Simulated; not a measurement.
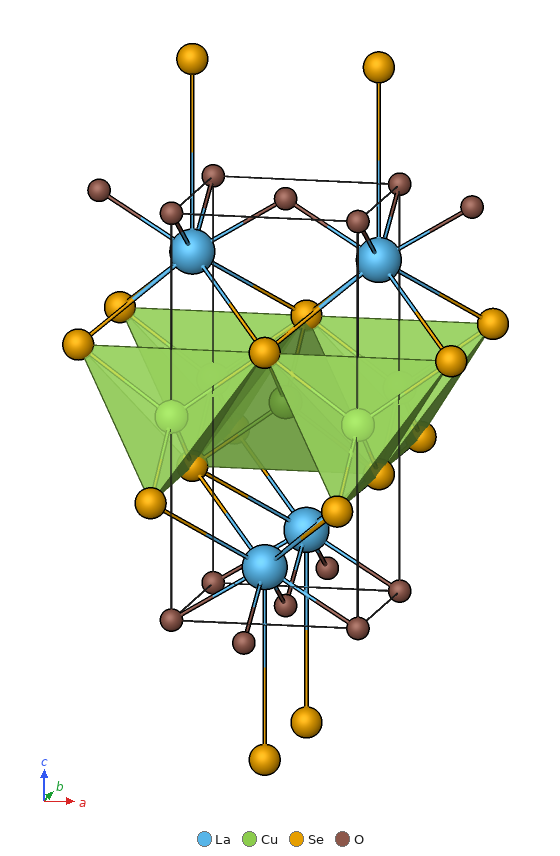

Structure drawing (polyhedral), viewed slightly off an axis. The lines enclose the conventional unit cell; boundary atoms appear with their images. Some neighbours outside the box are added.

LaCuSeO, space group P4/nmm (No. 129), a = 4.057 Å, b = 4.057 Å, c = 8.817 Å, α = 90.00°, β = 90.00°, γ = 90.00°. It derives from a structure as deposited in the Crystallography Open Database. Earlier steps of the study may have refined or changed the cell and positions. A calculation with the program used it as input.

This one geometry was computed with an electronic-structure code (DFT, plane waves, PAW) at six levels of theory: PBE, r2SCAN, dielectric-dependent PBE0 (fraction 1/eps_inf of PBE), HSE06, PBE0 and r2SCANh. It was relaxed beforehand with r2SCAN.

How does the band gap change with the level of theory?

Answer. PBE: a gap of 1.50 eV, direct; r2SCAN: a gap of 1.84 eV, direct; dielectric-dependent PBE0 (fraction 1/eps_inf of PBE): a gap of 2.45 eV, direct; r2SCANh: a gap of 2.59 eV, direct; HSE06: a gap of 2.73 eV, direct; PBE0: a gap of 3.43 eV, direct.

Collect the results in a table.

Answer.
| level | cutoff (eV) | k-mesh of the run's cell | gap (eV) | pressure (GPa) |
| --- | --- | --- | --- | --- |
| PBE | 420 | 6×6×4 | 1.50 | 1.3 |
| r2SCAN | 500 | 6×6×4 | 1.84 | 0.0 |
| dielectric-dependent PBE0 (fraction 1/eps_inf of PBE) | 420 | 4×4×2 | 2.45 | 0.7 |
| HSE06 | 420 | 4×4×2 | 2.73 | 0.2 |
| PBE0 | 420 | 4×4×2 | 3.43 | 0.2 |
| r2SCANh | 500 | 4×4×2 | 2.59 | -0.1 |

Gaps are taken on the k-mesh, the band path or extra points of each run.

Cost: 6 timed runs behind this (inputs of 8 atoms) took 11 s to 3.5 min of wall time each (median 2 min), on 4 threads of Arm Neoverse V1. Among them: PBE band structure, 11 s; r2SCAN single point, 14 s; PBE0 single point, 2 min; HSE06 single point, 2 min; r2SCANh single point, 2.5 min. Launch command: `dft run input.yaml --threads 4 --pin off --max-ram 7372MiB --backend cpu --events-out ev --progress --plain --runs-dir out`. This isn't a like-for-like benchmark. The hosts were shared, and the program was a development build.
